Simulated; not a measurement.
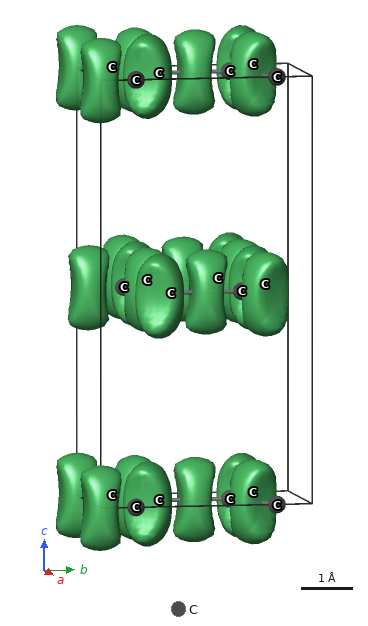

The picture shows: C. Isosurface of the electron localisation function at 0.7 (green), seen slightly off an axis. Core shells and regions of very low density are left out. Sticks mark near contacts.

Space group Fmmm; a cell that goes back to a database of computed crystals (as listed there, or changed since), not necessarily the ambient phase.

Theory: DFT PBE, scalar-relativistic, plane waves, PAW.

Question: Identify the bonds, lone pairs and shells in this picture.

Answer: The ELF exceeds this value in twelve regions between bonded C–C atoms (shared pairs), counted in one cell of 8 atoms. Regions shared between cells count once. Profiles from the grid: C–C (1.42 Å): the ELF peaks at about 0.95 between the atoms; a covalent bond.

A run of the PBE single point behind this (8 atoms in its input) took 30 s of wall time on one thread of Intel Xeon at 2.5 GHz (Skylake/Cascade Lake), with a peak memory of 0.46 GiB. The host was shared with other jobs. The program was a development build.
